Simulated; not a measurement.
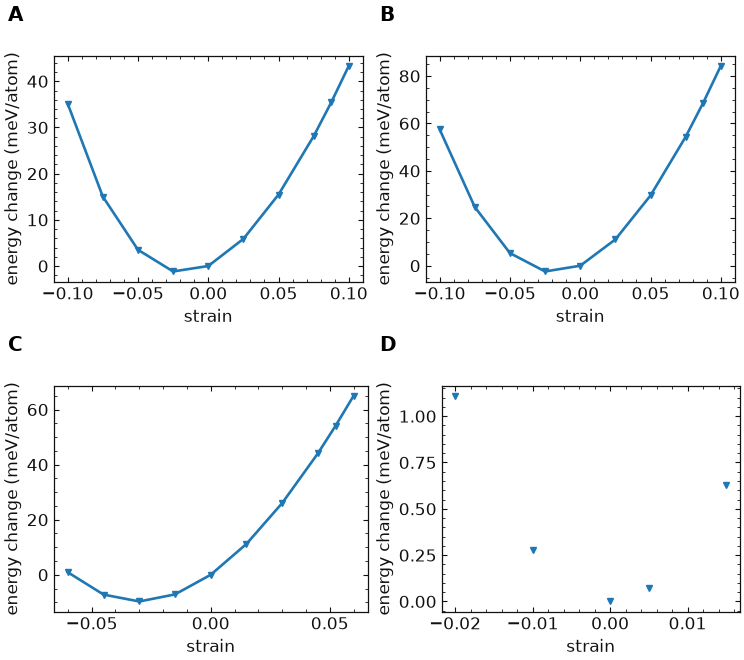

Each panel shows the energy change against strain for one of these solids: Ag, Fm-3m (No. 225), 17.1 Å³/atom, strain pattern [0, 0, 1, 0, 0, 0]; Ge, I4_1/amd (No. 141), 18.3 Å³/atom, strain pattern [0, 0, 0, 0, 1, 0]; LiPb, R-3m (No. 166), 22.2 Å³/atom, strain pattern [0, 0, 1, 0, 0, 0]; Sr, P6_3/mmc (No. 194), 56.7 Å³/atom, strain pattern [1, 1, 0, 0, 0, 0].

Computed with an electronic-structure code: homogeneous strain of a crystal along one Voigt pattern with engineering shear, fractional coordinates fixed, by plane-wave density functional theory with PAW datasets, free energies less that of the undisturbed cell, pressure positive in compression; scalar-relativistic. Level: PBEsol, no spin polarisation.

### Which panel belongs to which solid?

A is LiPb (energy change from −1.18 meV/atom to 43.35 meV/atom); B is Ag (energy change from −2.42 meV/atom to 84.30 meV/atom); C is Sr (energy change from −9.70 meV/atom to 65.00 meV/atom); D is Ge (energy change from 0.00 meV/atom to 1.11 meV/atom).

For Ag, limits of the calculation: reference crystal is not relaxed.

For LiPb, limits of the calculation: reference crystal is not relaxed.

For Sr, limits of the calculation: reference crystal is not relaxed.

Time and hardware: 35 of the runs behind this (PBEsol single point) took 2.1 to 62 s of wall time each (median 7.2 s), on 1 to 2 threads of various AMD EPYC, Arm Neoverse and Intel Xeon processors. The hosts were shared with other jobs. The program was a development build.
